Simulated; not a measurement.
AlP: several calculations on one system

**1. Relaxation**

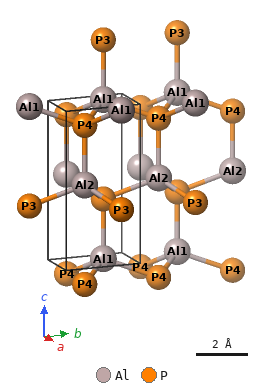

This is the input geometry for a relaxation of solid AlP (set up in P6_3mc). Style: ball-and-stick. Shown: the cell of the calculation, repeated 1 × 2 × 1 with one cell outlined, slightly off an axis.

These are results of DFT PBE, scalar-relativistic, plane waves, PAW, not measurements.

The input:
```yaml
crystal:
  lattice:
    - [3.8634827889, 0.0, 0.0]
    - [-1.9317413945, 3.3458742423, 0.0]
    - [0.0, 0.0, 6.34144315]
  atoms:
    - { symbol: Al, position: [0.33333333, 0.66666667, 6.9e-05] }
    - { symbol: Al, position: [0.66666667, 0.33333333, 0.500069] }
    - { symbol: P, position: [0.33333333, 0.66666667, 0.374931] }
    - { symbol: P, position: [0.66666667, 0.33333333, 0.874931] }
basis:
  ecutwfc: 420
kpoints:
  mp_grid: { grid: [12, 12, 4] }
hamiltonian:
  xc: pbe
scf:
  occupations: { method: gaussian, width: 0.02 }
output:
  forces: true
  stress: true
  eigenvalues: true
  write_density: true
  write_potential: true
  elf: true
  volumetric_format: npy
relax:
  adjacent_minimum: "off"
  f_tol: 0.005
  max_steps: 80
  cell: { stress_tol: 0.05 }
```

Launched with:
```bash
dft run input.yaml --threads 1 --pin off --max-ram 2560MiB --backend cpu --events-out ev --progress --plain --runs-dir out
```

> Where does the relaxation end?

After 2 accepted moves (3 points after the start) the energy has fallen by 1.9 meV per atom. Largest force component: 0.0013 eV/Å at the start, 0.00047 eV/Å at the end. Pressure: 1.62 GPa at the start and 0.02 GPa at the end. The SCF was repeated once at an unchanged geometry on a basis and grid sized afresh for the cell, which shifted the energy by 0.1 meV per atom at most. The atoms keep their places relative to the cell (all moves are under 0.005 Å). The drawn cell changes as follows: a = b 3.863 → 3.888 Å (+0.6 %), c 6.341 → 6.381 Å (+0.6 %); the volume changes by +1.9 %. Some distances before and after: Al1–P3 2.377 → 2.392 Å, Al1–P4 2.368 → 2.382 Å. The space group stays P6_3mc (No. 186). Cost: 31 s on 1 thread of Intel(R) Xeon(R) Processor @ 2.70GHz, on a shared host, peak memory 0.41 GiB.

**2. Relaxation**

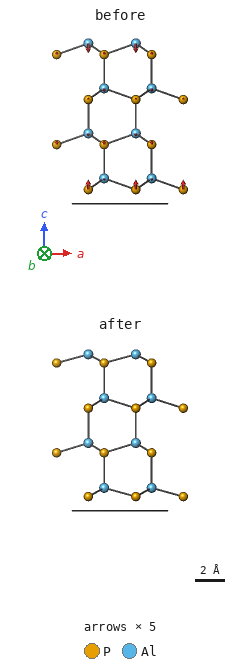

The structure of a slab of composition AlP (cut from the P6_3mc phase) before (top) and after (bottom) a relaxation, at one scale. The red arrows give the displacements, 5 times their true length.

A ball-and-stick model of the 2 × 2 repeat of the cell, outlined in the plane, without the vacuum, seen along the b axis.

Case: (0 0 1) slab, atoms relaxed. The slab is the (0 0 1) face of AlP.

All numbers below come from an electronic-structure code, DFT PBE, scalar-relativistic, plane waves, PAW.

The input:
```yaml
crystal:
  lattice:
    - [3.8876224214, 0.0, 0.0]
    - [-1.9438112107, 3.3667797772, 0.0]
    - [0.0, 0.0, 25.3694666918]
  atoms:
    - { symbol: P, position: [0.3333333333, 0.6666666667, 0.2956309682] }
    - { symbol: Al, position: [0.6666666667, 0.3333333333, 0.3270941068] }
    - { symbol: P, position: [0.6666666667, 0.3333333333, 0.4213892765] }
    - { symbol: Al, position: [0.3333333333, 0.6666666667, 0.4528524151] }
    - { symbol: P, position: [0.3333333333, 0.6666666667, 0.5471475849] }
    - { symbol: Al, position: [0.6666666667, 0.3333333333, 0.5786107235] }
    - { symbol: P, position: [0.6666666667, 0.3333333333, 0.6729058932] }
    - { symbol: Al, position: [0.3333333333, 0.6666666667, 0.7043690318] }
basis:
  ecutwfc: 420
kpoints:
  mp_grid: { grid: [9, 9, 1] }
hamiltonian:
  xc: pbe
scf:
  occupations: { method: gaussian, width: 0.05 }
output:
  forces: true
  eigenvalues: true
  write_density: true
  write_potential: true
  elf: true
  volumetric_format: npy
relax:
  adjacent_minimum: "off"
  f_tol: 0.02
  max_steps: 60
efield:
  axis: 3
  dipole_correction: true
  ramp_width: 0.04
```

Run as
```bash
dft run input.yaml --threads 1 --pin off --max-ram 2560MiB --backend cpu --events-out ev --progress --plain --runs-dir out
```

Question: Summarise the run.

Answer: After 5 geometry steps the energy has fallen by 0.129 eV per cell of the calculation. Largest force component: 0.86 eV/Å at the start, 0.0077 eV/Å at the end. The largest moves relative to the layer's centre, 0.14 Å, are those of P1 and Al8. P1 goes along the normal (+c). By element the largest moves are P 0.14 Å, Al 0.14 Å. The lattice vectors keep their values. Near-neighbour distances that change, for instance: Al2–P3 2.392 → 2.489 Å, Al4–P5 2.392 → 2.467 Å, P1–Al2 2.382 → 2.328 Å, P3–Al4 2.382 → 2.349 Å. Among the angles between lasting bonds that change: Al6–P7–Al8 109.6° → 105.2°, P1–Al2–P3 109.6° → 105.4°, Al8–P7–Al8 109.4° → 113.4°. Cost: 110 s on 1 thread of Intel(R) Xeon(R) Processor @ 2.70GHz (shared host), peak memory 0.5 GiB.

**3. A change**

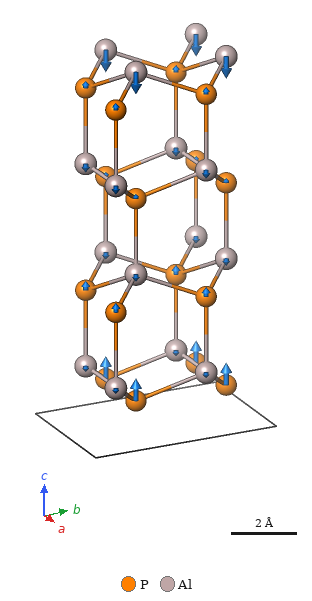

A (0 0 1) slab of AlP as cut from the relaxed bulk. The blue arrows show how the atoms are displaced, magnified 5 times. Style: ball-and-stick. Shown: the 2 × 2 repeat of the cell, outlined in the plane, without the vacuum, slightly off an axis.

Computed with an electronic-structure code, DFT PBE, scalar-relativistic, plane waves, PAW. Settings: plane-wave cutoff 420 eV; occupations gaussian; no spin polarisation. The k-mesh is chosen for each cell (12×12×4, 9×9×1). Smearing widths differ between the runs.

### What was done to the structure, and with what result?

The atoms of the slab are relaxed at the bulk's in-plane cell. The surface energy (mean of the two faces) falls from 1.75 to 1.68 J/m². The top spacing, between the Al and P planes, goes from 0.80 to 0.61 Å (−23.4 %), the bottom one (P to Al) from 0.80 to 0.62 Å (−22.5 %). The lattice vectors keep their values. The largest moves relative to the layer's centre, 0.14 Å, are those of P and Al atoms. Largest moves by element: P 0.14 Å, Al 0.14 Å. Near-neighbour distances before and after: Al–P 2.384 → 2.326 to 2.492 Å.
